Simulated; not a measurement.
AlCo4

```yaml
crystal:
  lattice:
    - [2.57867, 0.00000, 0.00000]
    - [-1.28934, 2.23320, 0.00000]
    - [0.00000, 0.00000, 29.92309]
  atoms:
    - { symbol: Al, position: [0.00000, 0.00000, 0.00000] }
    - { symbol: Al, position: [0.66667, 0.33333, 0.33333] }
    - { symbol: Al, position: [0.33333, 0.66667, 0.66667] }
    - { symbol: Co, position: [0.33333, 0.66667, 0.26552] }
    - { symbol: Co, position: [0.00000, 0.00000, 0.59886] }
    - { symbol: Co, position: [0.66667, 0.33333, 0.93219] }
    - { symbol: Co, position: [0.00000, 0.00000, 0.20032] }
    - { symbol: Co, position: [0.66667, 0.33333, 0.53365] }
    - { symbol: Co, position: [0.33333, 0.66667, 0.86699] }
    - { symbol: Co, position: [0.66667, 0.33333, 0.13301] }
    - { symbol: Co, position: [0.33333, 0.66667, 0.46635] }
    - { symbol: Co, position: [0.00000, 0.00000, 0.79968] }
    - { symbol: Co, position: [0.33333, 0.66667, 0.06781] }
    - { symbol: Co, position: [0.00000, 0.00000, 0.40114] }
    - { symbol: Co, position: [0.66667, 0.33333, 0.73448] }
```

Space group R-3m; a cell that goes back to a database of computed crystals (as listed there, or changed since), not necessarily the ambient phase; spin-polarised.

Method: DFT PBE, scalar-relativistic, plane waves, PAW.

In a PAW calculation such maps are meaningful between the atoms, not at the nuclei.

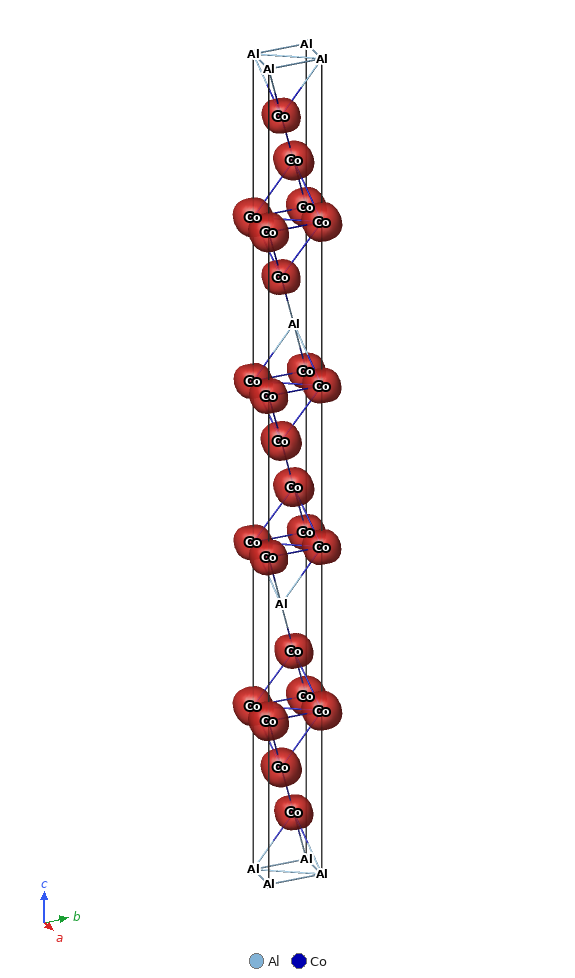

Figure 1. Isosurfaces of the spin density at +0.2 (red) and −0.2 e/Å³ (blue), seen slightly off an axis. Sticks mark near contacts.

Where is the spin, and how is it ordered?

Answer. The largest spin moments sit on Co: +1.8 μB (×6) and +1.4 μB (×6) in one cell of 15 atoms, with smaller moments on Al (up to −0.05 μB): parallel moments (a ferromagnetic arrangement) in this solution. The cell of the calculation (5 atoms) carries 6.0 μB of net spin moment. Only one sign reaches the isovalue.

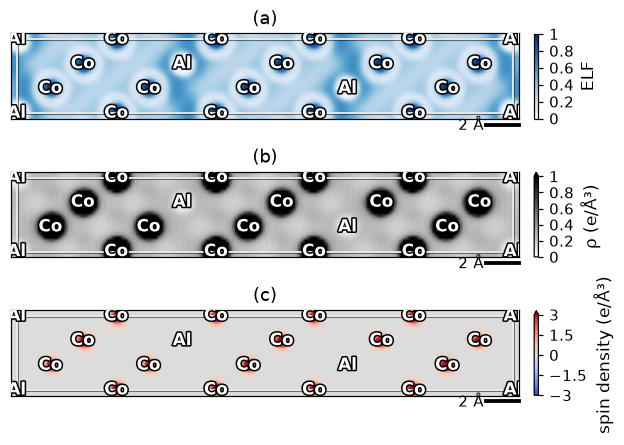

Figure 2. (a) ELF; (b) valence pseudo-density; (c) magnetisation density (up minus down) on the (110) plane of the conventional cell.

Read the bonding off the picture.

Answer. The section cuts through Al and Co sites.
Co–Co (2.45 Å): the density is about 0.35 e/Å³ at the midpoint; the ELF is about 0.25 at the midpoint: no shared electron pair shows on this line.
Al–Co (2.52 Å): the density is about 0.31 e/Å³ at the midpoint; the ELF is about 0.40 at the midpoint.
Co–Co (2.50 Å): ρ is about 0.33 e/Å³ halfway; the ELF is about 0.25 at the midpoint; no shared electron pair shows on this line.
Between the atoms the lowest density in this plane is 0.17 e/Å³.
The features right at Co lie inside the PAW spheres, where the map follows smoothed inner orbitals and isn't to be read closely.

Does the calculation give a band gap?

Answer. It is gapless in this calculation (a metal or semimetal).

Run time: the PBE single point behind this (5 atoms in its input) took 5.2 min of wall time on one thread of AMD EPYC 7R43 (Zen 3), with a peak memory of 2 GiB. The command was `dft run input.yaml --threads 1 --pin off --max-ram 2560MiB --backend cpu --events-out ev --progress --plain --runs-dir out`. The host was shared with other jobs. The program was a development build.
